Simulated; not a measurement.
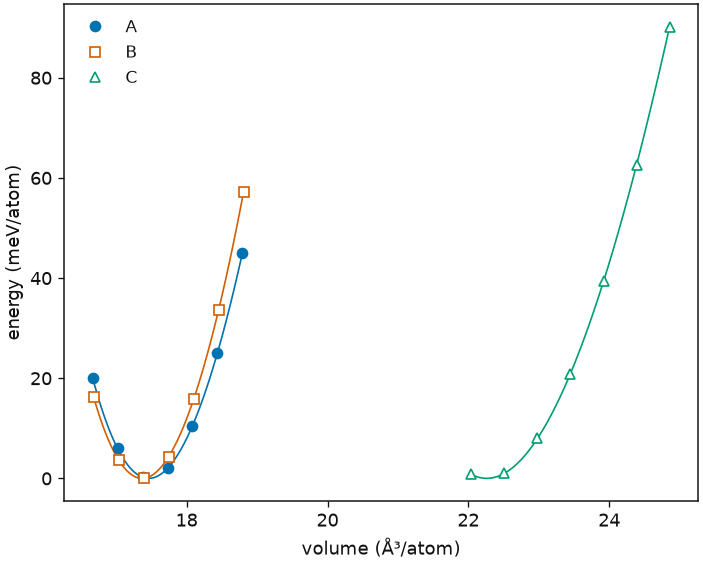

Plotted: energy against volume, with one curve for each compound, for MoS₂, TaSe₂ and WS₂ (all in space group R3m (No. 160)). The labels are replaced by letters.

Method: all-electron LAPW DFT, no spin polarisation; energies at scaled volumes of the given cell, shape and fractions fixed, counted from the fit's minimum, third-order Birch-Murnaghan fit. Level: LDA.

- occupations: Fermi–Dirac
- smearing width: 0.05 eV
- potentials: all electron LAPW, scalar relativistic

### Which letter stands for which compound?

A: MoS2; B: WS2; C: TaSe2.

Caveats: the atomic fractions, and in a volume scan the shape, are frozen while scaling, which makes layered, chain and framework solids too stiff.

Cost: 3 timed runs behind this (LDA equation of state; inputs of 3 atoms) needed 5.5 to 9.8 min of wall time each, on 2 threads of various AMD EPYC and Arm Neoverse processors. The hosts were shared, so the times are rough. The program was a development build.
